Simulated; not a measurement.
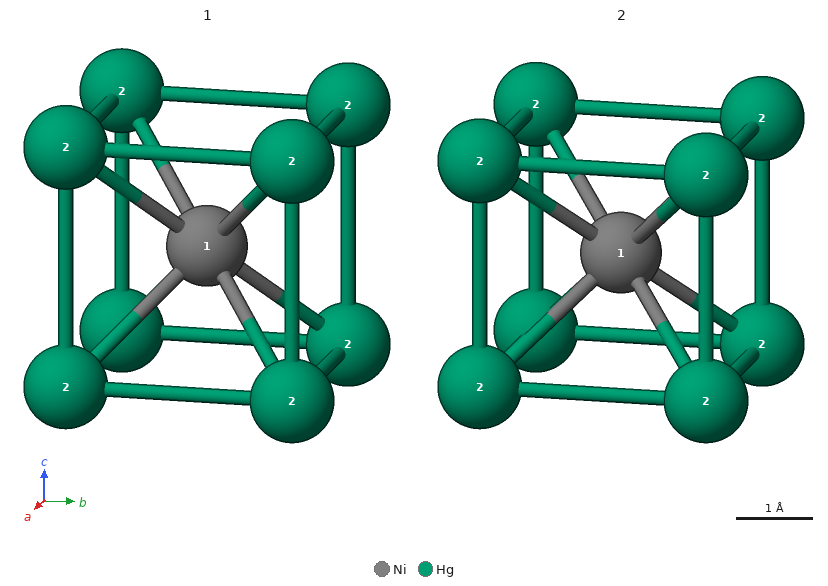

Two geometries of crystalline NiHg: one is the relaxed structure, the other was perturbed away from it. The picture is a ball-and-stick view of the cell of the calculation, seen slightly off an axis.

Theory: DFT PBEsol, scalar-relativistic, plane waves, PAW. Set-up: plane-wave cutoff 420 eV; k-point mesh 14 × 14 × 14; occupations gaussian; smearing width 0.1 eV; no spin polarisation.

### Which is the distorted one, and what does the distortion cost?

Structure 1 is the perturbed one. Strain along c alone, +6.0 %, is applied. Symmetry leaves the atoms no freedom, so this is a single point. Near-neighbour distances before and after: Hg–Hg 3.089 → 3.088 to 3.276 Å, Hg–Ni 2.675 → 2.730 Å. The space group (tolerance 0.01 Å) goes from Pm-3m (No. 221) to P4/mmm (No. 123). It costs 22.7 meV per atom. Pressure: 0.0 GPa before, −7.4 GPa after. The principal stresses (compression positive) are −7.6 GPa along c and −7.4 GPa across it. All forces vanish by symmetry.

Of two of the runs behind this (PBEsol single point; inputs of 2 atoms), the shorter took 6.7 s of wall time and the longer 6.8 s, on one thread (processor not recorded). The program was a development build.
